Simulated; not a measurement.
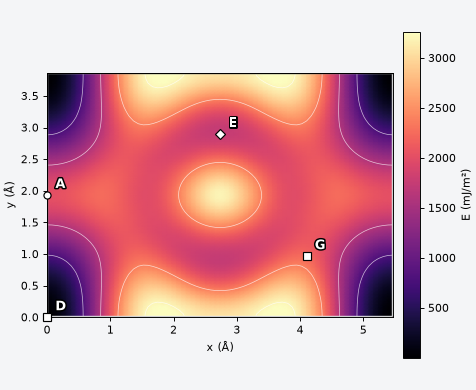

Si (Fd-3m, No. 227; 12 atoms in the cell). 
- Gamma surface: rigid slide across a plane, one fault a cell; the plane is (0 1 1) of the conventional cell.
- Places are given modulo a cell vector. The map is drawn in real space over the plane of the slide.
- Nothing is relaxed (rigid halves, spacing across the cut fixed).
- The scan uses an 8 × 8 grid; 25 points were computed and 39 follow by symmetry.
- Energies are in mJ/m², from the lowest grid point.
- The band gap closes in part of the range.
- All numbers below come from DFT PBE, scalar-relativistic, plane waves, PAW. Settings: cutoff 420 eV, k-mesh 5×7×3 in the order of the run's cell vectors, gaussian smearing 0.05 eV, no spin polarisation.

The picture shows a smooth colour map with a few white contour lines, the outline of one cell of the plane, lettered points. Between grid points the surface is interpolated.

What kind of point is each of A, D, E: minimum, saddle, maximum or slope?

Answer. A: saddle point; D: minimum; E: minimum. (In these two coordinates alone; a stationary point may lie a little off the grid point.)

Rank the lettered points by energy, lowest first.

Answer. D (0 mJ/m²), E (1747 mJ/m²), A (2019 mJ/m²), G (2229 mJ/m²).

PAW datasets: the set soft_1.

The run behind this (12 atoms in its input) needed 12 min on 2 threads of Arm Neoverse N1. Command: `dft run input.yaml --threads 2 --pin off --max-ram 4096MiB --backend cpu --events-out ev --progress --plain --runs-dir out`. The host was shared with other jobs. The program was a development build.
